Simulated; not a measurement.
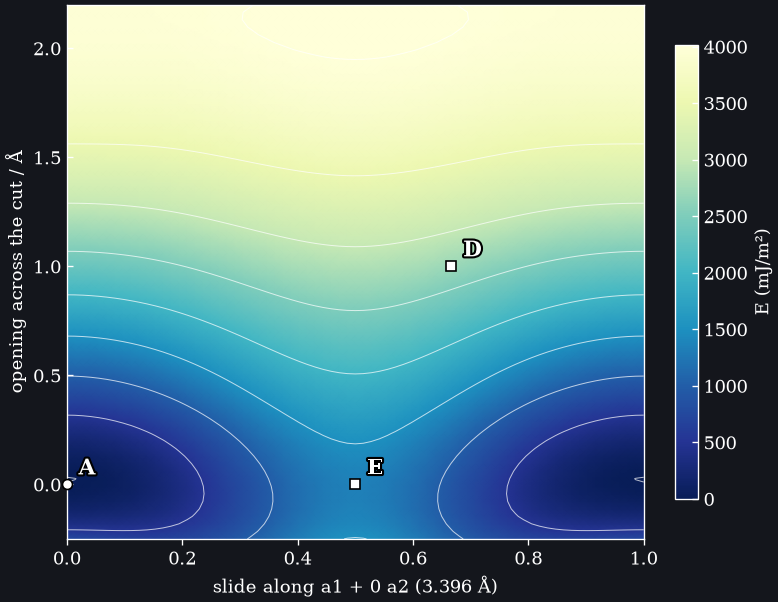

InGaN2 (P3m1, No. 156; 8 atoms in the cell). 
- Rigid slide and opening across a plane, one cut a cell; the plane is (0 0 1) of the conventional cell, and the faces at the cut hold N and In.
- First axis: slide along a1 + 0 a2 (3.396 Å). Second axis: opening across the cut.
- Nothing is relaxed (rigid halves).
- The scan uses a 6 × 5 grid; 20 points were computed and 10 follow by symmetry.
- Points are written as (first, second).
- Energies are in mJ/m², from the lowest grid point.
- The band gap closes in part of the range.
- Computed with DFT PBE, scalar-relativistic, plane waves, PAW. Settings: cutoff 520 eV, k-mesh 11×11×3 in the order of the run's cell vectors, gaussian smearing 0.03 eV, no spin polarisation.

The picture shows a smooth colour map with a few white contour lines, lettered points. Between grid points the surface is interpolated.

Question: What kind of point is each of A, D, E: minimum, saddle, maximum or slope?

Answer: A: minimum; D: on a slope; E: saddle point. (In these two coordinates alone; a stationary point may lie a little off the grid point.)

Question: Rank the lettered points by energy, lowest first.

Answer: A (0 mJ/m²), E (1350 mJ/m²), D (2705 mJ/m²).

PAW datasets: the set soft_1.

The run behind this (8 atoms in its input) needed 44 min (wall time) on 2 threads of Arm Neoverse N1. Launch command: `dft run input.yaml --threads 2 --pin off --max-ram 4096MiB --backend cpu --events-out ev --progress --plain --runs-dir out`. The host was shared, and the program was a development build.
